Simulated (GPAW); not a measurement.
System: Cs₂SnBr₆, space group Fm-3m (No. 225).

Input of the run:
```
from ase.eos import EquationOfState
from ase.io import Trajectory, read
from ase.units import GPa
from gpaw import GPAW, PW, setup_paths

setup_paths.insert(0, '.')

atoms = read('Cs2SnBr6.xyz')

traj = Trajectory('eos.traj', 'w')
volumes, energies = [], []
for x in [0.94, 0.96, 0.98, 1.0, 1.02, 1.04, 1.06]:
    a = atoms.copy()
    a.set_cell(atoms.cell * x**(1 / 3), scale_atoms=True)
    calc = GPAW(mode=PW(600),
                xc='AM05',
                kpts={'size': (3, 3, 3), 'gamma': True},
                occupations={'name': 'fermi-dirac', 'width': 0.05},
                nbands=60,
                convergence={'density': 1e-05, 'energy': 1e-05},
                maxiter=150,
                txt=f'eos-{x:.2f}.txt')
    a.calc = calc
    energies.append(a.get_potential_energy(force_consistent=True))
    volumes.append(a.get_volume())
    p = -a.get_stress()[:3].mean() / GPa
    calc.write(f'eos-{x:.2f}.gpw')
    traj.write(a)
    print(f'{x:.2f} {volumes[-1]:10.4f} A^3 {energies[-1]:14.6f} eV {p:9.3f} GPa', flush=True)

v0, e0, B = EquationOfState(volumes, energies, eos='birchmurnaghan').fit()
print(f'V0 = {v0:.4f} A^3, E0 = {e0:.6f} eV, B0 = {B / GPa:.2f} GPa')
```

Launched with:
```bash
gpaw-setup -f AM05 Br Cs Sn
OMP_NUM_THREADS=1 python run.py
```

Method: PAW DFT in plane waves, on a grid or in atomic orbitals, no spin polarisation; energies at scaled volumes of the given cell, shape and fractions fixed, counted from the fit's minimum, third-order Birch-Murnaghan fit (GPAW 26.7.0). Level: AM05.

k mesh 3×3×3; occupations Fermi–Dirac; smearing width 0.05 eV; potentials PAW data sets made by gpaw setup for the functional; wave cutoff 600 eV; program settings basis pw.

What does the calculation give for the energy and pressure against volume? The volume takes the values 34.62, 35.36, 36.10, 36.83, 37.57, 38.31, 39.04 Å³/atom.

A third-order Birch–Murnaghan fit gives V0 = 37.19 Å³/atom, B0 = 23.3 GPa and B′ = 5.2. The energy is 14.96 meV/atom at volume 34.62 Å³/atom and 6.08 meV/atom at 39.04 Å³/atom; the lowest computed point is at volume 36.83 Å³/atom (0.25 meV/atom), and no other minimum shows. The pressure falls from 1.99 GPa at volume 34.62 Å³/atom to −1.01 GPa at 39.04 Å³/atom, and changes sign near 37.19 Å³/atom.

| volume (Å³/atom) | energy (meV/atom) | pressure (GPa) |
| --- | --- | --- |
| 34.62 | 14.96 | 1.99 |
| 35.36 | 7.29 | 1.33 |
| 36.10 | 2.50 | 0.74 |
| 36.83 | 0.25 | 0.22 |
| 37.57 | 0.28 | −0.24 |
| 38.31 | 2.29 | −0.65 |
| 39.04 | 6.08 | −1.01 |

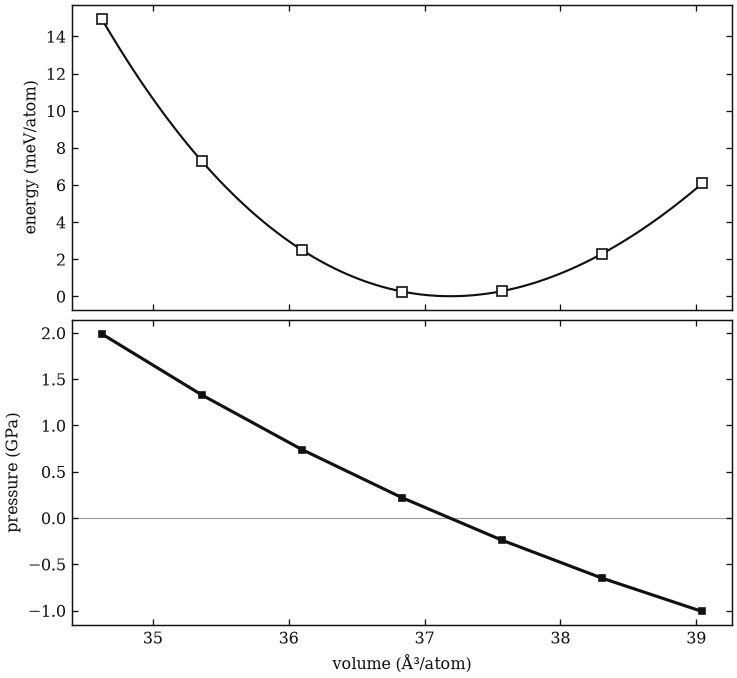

Keep in mind: the atomic fractions, and in a volume scan the shape, are frozen while scaling, which makes layered, chain and framework solids too stiff.

The AM05 equation of state behind this (9 atoms in its input) took 7.6 min (wall time) on one thread of Arm Neoverse V2. The host was shared, so the time is rough.
